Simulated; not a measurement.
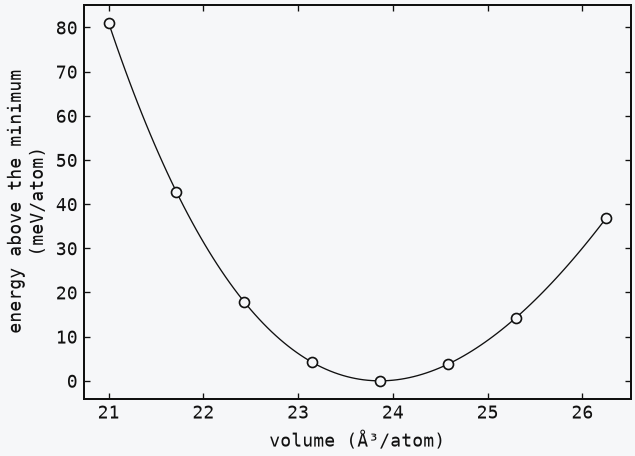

Calculation: third-order Birch-Murnaghan fit to density functional energies at scaled volumes of the given relaxed cell, shape and atoms relaxed at each volume (as far as symmetry leaves them free); energies count from the fitted minimum; plane waves with PAW datasets, Γ-centred k mesh. Level: PBE, no spin polarisation.

| setting | value |
| --- | --- |
| wave cutoff | 420 eV |
| k mesh | 12×12×6 |
| occupations | Gaussian |
| smearing width | 0.1 eV |

Cell as given: a = 4.058 Å, b = 4.058 Å, c = 6.693 Å, α = 90.00°, β = 90.00°, γ = 120.00°; 4 atoms.

Caption: Energy above the minimum against volume for Ge, space group P6_3/mmc (No. 194).

A third-order Birch–Murnaghan fit gives V0 = 23.86 Å³/atom, B0 = 59.3 GPa and B′ = 4.7. The energy above the minimum is 81.1 meV/atom at volume 20.999 Å³/atom and 36.8 meV/atom at 26.249 Å³/atom; the lowest computed point is at volume 23.863 Å³/atom (0.0 meV/atom).

Caveats: a crossing between the sampled k points may be missed; the gap is small or closes, and spin-orbit coupling could change it.

Input of one of the runs behind the figure:
```
crystal:
  lattice:
    - [4.058156707, 0.0, 0.0]
    - [-2.0290783535, 3.5144668008, 0.0]
    - [0.0, 0.0, 6.6925281951]
  atoms:
    - { symbol: Ge, position: [0.6666666667, 0.3333333333, 0.0627911808] }
    - { symbol: Ge, position: [0.3333333333, 0.6666666667, 0.5627911808] }
    - { symbol: Ge, position: [0.6666666667, 0.3333333333, 0.4372088192] }
    - { symbol: Ge, position: [0.3333333333, 0.6666666667, 0.9372088192] }
basis:
  ecutwfc: 420
kpoints:
  mp_grid: { grid: [12, 12, 6] }
hamiltonian:
  xc: pbe
scf:
  occupations: { method: gaussian, width: 0.1 }
output:
  forces: true
  stress: true
  eigenvalues: true
  write_density: true
  write_potential: true
  elf: true
  volumetric_format: npy
relax:
  adjacent_minimum: "off"
  f_tol: 0.005
  max_steps: 80
  cell: { stress_tol: 0.05 }
```

Run as:
```bash
dft run input.yaml --threads 1 --pin off --max-ram 2560MiB --backend cpu --events-out ev --progress --plain --runs-dir out
```

Wall-clock times with 4 atoms in the input, where recorded: PBE cell relaxation, 22 s; PBE fixed-volume relaxation (7 runs), 20 to 47 s each. They ran on one thread of Arm Neoverse V2. Each time covers all that its run computed. The hosts were shared, so the times are rough. The program was a development build.
